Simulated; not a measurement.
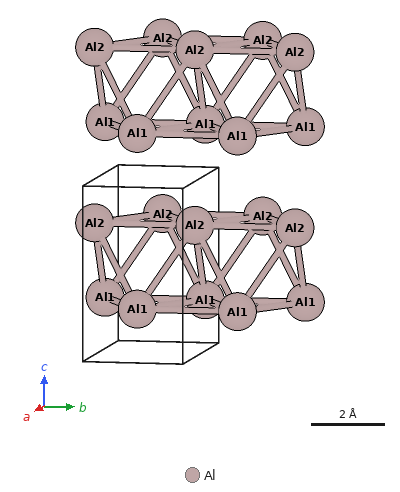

The structure as given in the input (ball-and-stick view of the cell 2 times as large as that of the calculation, set on its symmetry axes, repeated 1 × 2 × 2, seen slightly off an axis; atoms are numbered from 1 in the order of the input). An atom can appear more than once, as a periodic image.

**Al: one change and its effect**

System: Al (2 atoms in the cell).
Method of run A: DFT PBEsol+D3(BJ), scalar-relativistic, plane waves, PAW, no spin polarisation.

The structure derives from a Materials Project entry. Text and figures count atoms from 1; the logs count them from 0 in places.

**Input, run A**
```yaml
crystal:
  lattice:
    - [2.8124553515, 0.0, 0.0]
    - [-1.4062276757, 2.4356577814, 0.0]
    - [0.0, 0.0, 4.86685]
  atoms:
    - { symbol: Al, position: [0.6256099957, 0.2512199915, 0.7089056577] }
    - { symbol: Al, position: [0.3333333333, 0.6666666667, 0.25] }
basis:
  ecutwfc: 420
kpoints:
  mp_grid: { grid: [18, 18, 10] }
hamiltonian:
  xc: pbesol
  dispersion: d3bj
scf:
  occupations: { method: gaussian, width: 0.15 }
output:
  forces: true
  stress: true
  eigenvalues: true
```

Command:
```bash
dft run input.yaml --threads 1 --pin off --max-ram 2560MiB --backend cpu --events-out ev --progress --plain --runs-dir out
```

Hardware: 1 thread of Arm Neoverse V2, 128 GiB of memory available, shared host.

**Output, shortened to warnings, some set-up lines, iterations and results (run A)**
```
Basis set: ecut = 420 eV, 665 PW (Γ), exchange–correlation on 40×40×72 points (8 copies of the dense FFT grid, shifted against one another)
Symmetry: 4 space group operations
k-points: 866 of 3240
Initial density: superposition of atomic densities (neutral atoms: chi_scale 0, normalization atom), corrected by the library's trained network
[...]
SCF iter   1: F=—  HF=-1049.552117 eV  |F-HF|=—  |Δ(HF+E_count)|=         —  Δρ=1.59e-3  dr2=1.05e-3  ethr=1.77e-3  ⟨swp⟩=5.2  Hψ=48385  notcnv=0
SCF iter   2: F=—  HF=-1049.552012 eV  |F-HF|=—  |Δ(HF+E_count)|=   1.05e-4  Δρ=9.58e-4  dr2=3.80e-4  ethr=1.75e-5  ⟨swp⟩=1.2  Hψ=13237  notcnv=0
SCF iter   3: F=—  HF=-1049.551917 eV  |F-HF|=—  |Δ(HF+E_count)|=   9.49e-5  Δρ=7.20e-5  dr2=7.01e-6  ethr=6.33e-6  ⟨swp⟩=1.1  Hψ=6095  notcnv=0
SCF iter   4: F=—  HF=-1049.551921 eV  |F-HF|=—  |Δ(HF+E_count)|=   3.69e-6  Δρ=3.08e-5  dr2=3.56e-7  ethr=1.17e-7  ⟨swp⟩=2.0  Hψ=7363  notcnv=0
SCF iter   5: F=-1049.551921 eV  HF=-1049.551921 eV  |F-HF|=3.49e-9  |Δ(HF+E_count)|=   5.00e-8  Δρ=6.42e-6  dr2=5.70e-9  ethr=5.94e-9  ⟨swp⟩=2.2  Hψ=8047  notcnv=0
SCF iter   6: F=-1049.551921 eV  HF=-1049.551921 eV  |F-HF|=2.66e-11  |Δ(HF+E_count)|=   4.17e-9  Δρ=1.17e-6  dr2=3.57e-10  ethr=9.50e-11  ⟨swp⟩=1.9  Hψ=19966  notcnv=0
SCF 1 converged in 6 iterations: F = -1049.551921 eV  dr2 = 3.57e-10
SCF converged after 6 iterations
Free energy (F): -1049.551921 eV
Harris-Foulkes:  -1049.551921 eV  (|F-HF|=2.66e-11)
Internal energy: -1049.542186 eV  (E = F + TS)
E sigma→0 (E₀):  -1049.547054 eV
Entropy (-TS):   -0.009735 eV (-4.867 meV/atom)
Fermi energy:    7.723839 eV
--- Per-component energies (eV) ---
  E_band       = 20.103168
  E_kinetic    = 45.676719
  E_local      = 17.248325  (includes V_loc(G=0)·N_el)
  E_nonlocal   = 21.021788
  E_hartree    = 0.847961
  E_xc         = -78.781402
  E_vxc        = -58.263472  (∫ρ·V_xc dr)
  E_paw        = -909.462645  (= ΣΔE_a)
  E_vpaw       = -7.276092  (= ΣTr[D̂ρ^β])
  E_aug_tail   = -0.000005  (compensation charges beyond the density's cutoff)
  E_ewald      = -145.502923
  E_disp       = -0.628282  (pairwise vdW)
  E_core_change = 0.038278  (= ΣΔE_core)
  E_smearing   = -0.009735  (= −TS)
  E_closure    = 0.000000  (closes the sum)
  Σ components = -1049.551921   (vs F -1049.551921, Δ=0.00e0)
--- Forces (eV/Å), atoms counted from 1 ---
  atom   1  Al     0.00000000     0.23281685     0.85107085
  atom   2  Al    -0.00000000    -0.23281685    -0.85107085
  max |Σ_I F_I| component: 0.00e0 eV/Å
--- Stress (GPa, compression-positive) ---
       -2.948735       0.000000       0.000000
        0.000000      -2.524068       1.517060
        0.000000       1.517060      -2.819110
  P = ⅓ Tr σ = -2.7640 GPa (-27.640 kbar)
```

Run B used a changed input.

**The two runs side by side**

| quantity | run A | run B |
| --- | --- | --- |
| outcome | converged | converged |
| free energy per atom (eV) | −524.7760 | −524.8241 |
| energy per atom, smearing taken to zero (eV) | −524.7735 | −524.8219 |
| gap on the mesh (eV) | 0.00 | 0.00 |
| pressure (GPa) | −2.76 | −4.39 |
| largest force (eV/Å) | 0.882 | 0.067 |
| SCF iterations | 6 | 6 |
| irreducible k-points | 866 | 546 |
| plane waves at Γ | 665 | 665 |
| wall time (shared host) | 12 s | 7.3 s |

Which change of the input explains these differences?

The change (lines with − go, lines with + come):
```diff
-    - { symbol: Al, position: [0.6256099957, 0.2512199915, 0.7089056577] }
+    - { symbol: Al, position: [0.6871950021, 0.3743900043, 0.75] }
```

With the same functional and potentials, run B lies 48.1 meV per atom lower. The pressure goes from −2.76 to −4.39 GPa. The largest force goes from 0.882 to 0.067 eV/Å. The number of SCF iterations is the same. The irreducible k-points go from 866 to 546. On the same kind of shared host run B took about 0.63 times as long.

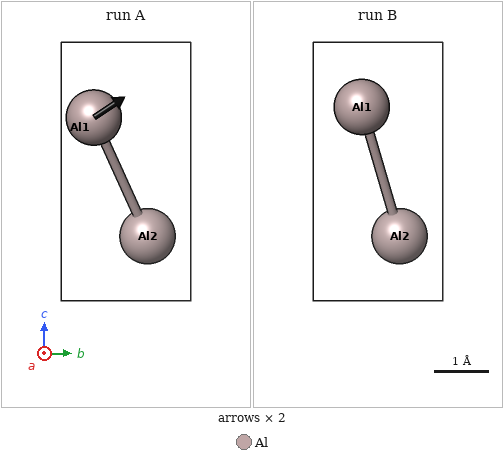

The two input geometries at one scale (ball-and-stick view of the cell of the calculation, along the a axis). The black arrows on the first give the shifts of the atoms relative to the cell, magnified 2 times. The largest move is that of Al1, 0.36 Å. The lattice vectors keep their values. Among the contacts that change: Al1–Al2 2.649 → 2.982 Å.

**Output, shortened to warnings, some set-up lines, iterations and results (run B)**
```
Basis set: ecut = 420 eV, 665 PW (Γ), exchange–correlation on 40×40×72 points (8 copies of the dense FFT grid, shifted against one another)
Symmetry: 8 space group operations
k-points: 546 of 3240
Initial density: superposition of atomic densities (neutral atoms: chi_scale 0, normalization atom), corrected by the library's trained network
[...]
SCF iter   1: F=—  HF=-1049.648350 eV  |F-HF|=—  |Δ(HF+E_count)|=         —  Δρ=1.59e-3  dr2=8.85e-4  ethr=1.77e-3  ⟨swp⟩=5.2  Hψ=30537  notcnv=0
SCF iter   2: F=—  HF=-1049.648277 eV  |F-HF|=—  |Δ(HF+E_count)|=   7.33e-5  Δρ=9.49e-4  dr2=3.28e-4  ethr=1.48e-5  ⟨swp⟩=1.3  Hψ=8400  notcnv=0
SCF iter   3: F=—  HF=-1049.648189 eV  |F-HF|=—  |Δ(HF+E_count)|=   8.81e-5  Δρ=4.45e-5  dr2=6.28e-7  ethr=5.47e-6  ⟨swp⟩=1.6  Hψ=4398  notcnv=0
SCF iter   4: F=—  HF=-1049.648206 eV  |F-HF|=—  |Δ(HF+E_count)|=   1.71e-5  Δρ=9.76e-6  dr2=1.14e-8  ethr=1.05e-8  ⟨swp⟩=2.2  Hψ=5216  notcnv=0
SCF iter   5: F=-1049.648206 eV  HF=-1049.648206 eV  |F-HF|=4.84e-11  |Δ(HF+E_count)|=   7.03e-9  Δρ=1.11e-6  dr2=3.30e-10  ethr=1.91e-10  ⟨swp⟩=2.1  Hψ=5366  notcnv=0
SCF iter   6: F=-1049.648206 eV  HF=-1049.648206 eV  |F-HF|=2.27e-12  |Δ(HF+E_count)|=  2.61e-11  Δρ=1.71e-7  dr2=8.80e-12  ethr=5.50e-12  ⟨swp⟩=1.5  Hψ=11503  notcnv=0
SCF 1 converged in 6 iterations: F = -1049.648206 eV  dr2 = 8.80e-12
SCF converged after 6 iterations
Free energy (F): -1049.648206 eV
Harris-Foulkes:  -1049.648206 eV  (|F-HF|=2.27e-12)
Internal energy: -1049.639258 eV  (E = F + TS)
E sigma→0 (E₀):  -1049.643732 eV
Entropy (-TS):   -0.008948 eV (-4.474 meV/atom)
Fermi energy:    7.754930 eV
--- Per-component energies (eV) ---
  E_band       = 20.330301
  E_kinetic    = 45.339930
  E_local      = 19.044961  (includes V_loc(G=0)·N_el)
  E_nonlocal   = 20.857934
  E_hartree    = 0.211749
  E_xc         = -78.670991
  E_vxc        = -58.130249  (∫ρ·V_xc dr)
  E_paw        = -909.385981  (= ΣΔE_a)
  E_vpaw       = -7.205767  (= ΣTr[D̂ρ^β])
  E_aug_tail   = -0.000005  (compensation charges beyond the density's cutoff)
  E_ewald      = -146.446693
  E_disp       = -0.628440  (pairwise vdW)
  E_core_change = 0.038278  (= ΣΔE_core)
  E_smearing   = -0.008948  (= −TS)
  E_closure    = 0.000000  (closes the sum)
  Σ components = -1049.648206   (vs F -1049.648206, Δ=0.00e0)
--- Forces (eV/Å), atoms counted from 1 ---
  atom   1  Al    -0.00000000    -0.06717125     0.00000000
  atom   2  Al     0.00000000     0.06717125    -0.00000000
  max |Σ_I F_I| component: 0.00e0 eV/Å
--- Stress (GPa, compression-positive) ---
       -3.743291       0.000000       0.000000
        0.000000      -3.708284       0.000000
        0.000000       0.000000      -5.722735
  P = ⅓ Tr σ = -4.3914 GPa (-43.914 kbar)
```
